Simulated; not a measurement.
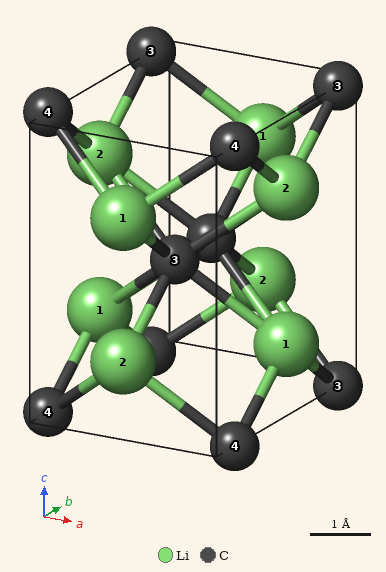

This is the input geometry for a relaxation of crystalline LiC (set up in Immm) (coarse preliminary run). Style: ball-and-stick. Shown: the conventional cell (2 times the calculation's cell), from a free direction. Lengths and directions refer to the drawn axes.

Level of theory: DFT PBE+D3(BJ), scalar-relativistic, plane waves, PAW.

Input
```yaml
crystal:
  lattice:
    - [-1.79576492, 2.40099096, 2.66537809]
    - [1.79576492, -2.40099096, 2.66537809]
    - [1.79576492, 2.40099096, -2.66537809]
  atoms:
    - { symbol: Li, position: [0.73930556, 0.23930556, 0.5] }
    - { symbol: Li, position: [0.26069444, 0.76069444, 0.5] }
    - { symbol: C, position: [0.86974406, 0.0, 0.86974406] }
    - { symbol: C, position: [0.13025594, 0.0, 0.13025594] }
basis:
  ecutwfc: 420
kpoints:
  mp_grid: { grid: [6, 6, 6] }
hamiltonian:
  xc: pbe
  dispersion: d3bj
scf:
  occupations: { method: gaussian, width: 0.1 }
  lower_state_search: "off"
output:
  forces: true
  stress: true
  eigenvalues: true
relax:
  adjacent_minimum: "off"
  f_tol: 0.04
  max_steps: 70
  cell: { stress_tol: 0.4 }
```

Run as
```bash
dft run input.yaml --threads 1 --pin off --max-ram 2048MiB --backend cpu --events-out ev --progress --plain --runs-dir out
```

> Where does the relaxation end?

After 2 accepted moves (3 points after the start) the energy has fallen by 9.7 meV per cell of the calculation. Largest force component: 0.48 eV/Å at the start, 0.027 eV/Å at the end. The pressure goes from −0.88 to −0.05 GPa. At 1 point the geometry stayed and the basis and grid were re-selected for the new cell (energy shift of 1.8 meV per cell of the calculation at most each time). The largest moves relative to the cell, 0.006 Å, are those of C3 and C4. C4 goes along +b. By element the largest moves are C 0.006 Å, Li 0.005 Å. Cell: a 3.592 → 3.538 Å (−1.5 %), b 4.802 → 4.773 Å (−0.6 %), c 5.331 → 5.255 Å (−1.4 %). Volume −3.5 %. Some distances before and after: Li1–Li2 2.551 → 2.506 Å, Li1–C3 2.355 → 2.327 Å, Li1–C3 (another image) 2.186 → 2.159 Å, C3–C4 1.251 → 1.256 Å. The space group stays Immm (No. 71). The run took 6.9 s on 1 thread of Arm Neoverse V1 (shared host), peak memory 0.32 GiB.

The end point in the same view:

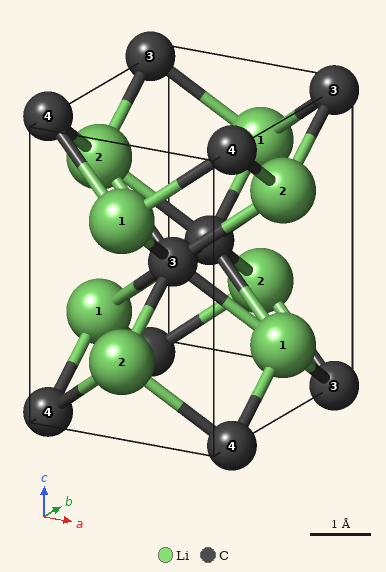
